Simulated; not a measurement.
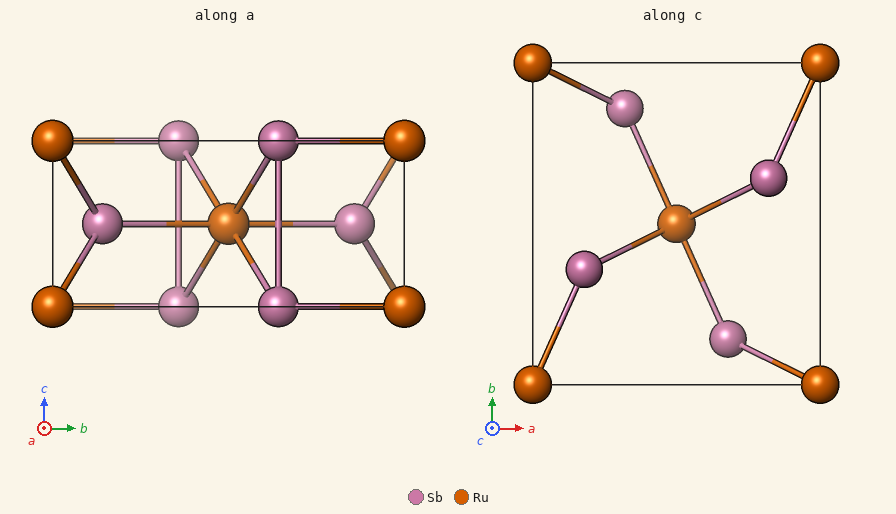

The crystal in a ball-and-stick representation, seen along the a axis and along the c axis. The parallelepiped is the conventional unit cell.

Sb2Ru, space group Pnnm (No. 58), a = 5.84 Å, b = 6.53 Å, c = 3.08 Å, α = 90.00°, β = 90.00°, γ = 90.00°.

Method used: DFT r2SCAN, scalar-relativistic, plane waves, PAW. It ran with a basis cut at 500 eV, a 6×6×12 mesh of k-points, Gaussian smearing of 0.01 eV, no spin polarisation.

How large a gap does the method give, if there is one?

A semiconductor at this level, with a gap of 0.16 eV on the k-mesh (the true edges may lie between mesh points, so the gap can be somewhat smaller).

Starting structure: a structure based on an entry of the Crystallography Open Database. It was relaxed at fixed volume with DFT r2SCAN, scalar-relativistic, plane waves, PAW.

At this level of theory the run's own cell isn't at rest (compressed, at 15 GPa), so its distances can differ from those at equilibrium, the more so the softer the solid.

The r2SCAN fixed-volume relaxation behind this (6 atoms in its input) took 2 min of wall time on 2 threads of virtual AMD Turin (Zen 5), with a peak memory of 1.1 GiB. The host was shared, and the program was a development build.
